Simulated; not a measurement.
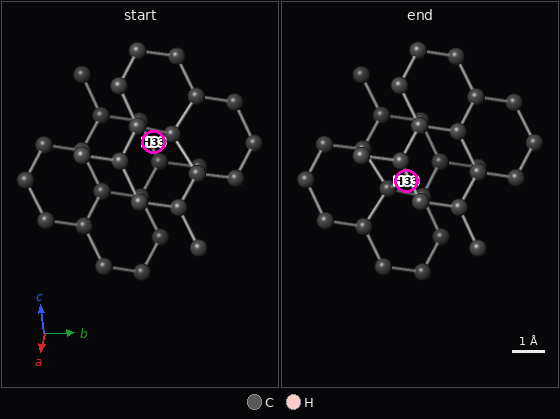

The two relaxed end points of a path for a defect cell of composition HC$_{32}$ (33 atoms in the cell). A ball-and-stick model of the atoms within 3.8 Å of the middle of the path, seen from a free direction. The moving atom is ringed, with any periodic copies. Bonds to atoms that aren't drawn are left out.

Level of theory: DFT PBE+D3(BJ), scalar-relativistic, plane waves, PAW.

Set-up: plane-wave cutoff 420 eV; k-point mesh 2 × 2 × 2; Gaussian smearing 0.02 eV; spin collinear; 5 movable images; climbing image.

What barrier does the band find between them, and by what path?

Answer. The two ends have the same energy, and the highest point, image 3, lies 1.00 eV above the start. The H atom travels furthest, 1.52 Å from end to end, along [1 −1 −1], on a path that bends up to 0.10 Å away from the straight line. At the highest image its nearest neighbour (C) is 1.58 Å away, against 1.12 Å at the start, and the surrounding atoms stand up to 0.17 Å off the mean of their end positions. Breaking: C–H (1.12 → 2.44 Å). Forming: C–H (2.44 → 1.12 Å). The band is converged.

Energies of the converged images:

| image | path (Å) | E (eV) |
| --- | --- | --- |
| 0 | 0.00 | 0.000 |
| 1 | 0.33 | 0.076 |
| 2 | 0.66 | 0.446 |
| 3 | 0.99 | 1.002 |
| 4 | 1.32 | 0.446 |
| 5 | 1.65 | 0.076 |
| 6 | 1.99 | 0.000 |

The geometry at the top of the path:

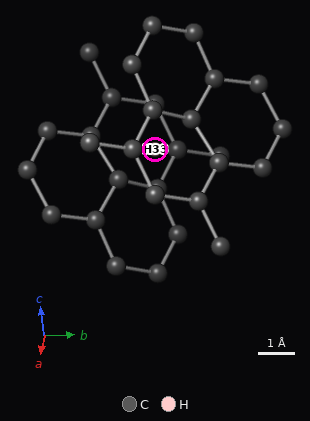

Limits of the set-up: the k-point mesh may be coarse for a cell with partly filled bands; the periodic images lie only 6.6 Å apart, so the values are limited by the cell's size.

Run time: a run of the PBE+D3(BJ) path search behind this (33 atoms in its input) took 4.8 min of wall time on 4 threads of Intel Xeon at 2.6 GHz (Ice Lake), with a peak memory of 1.6 GiB. The command was `dft run input.yaml --threads 4 --pin off --max-ram 8192MiB --backend cpu --events-out ev --progress --plain --runs-dir out`. The host was shared, so the time is rough. The program was a development build.
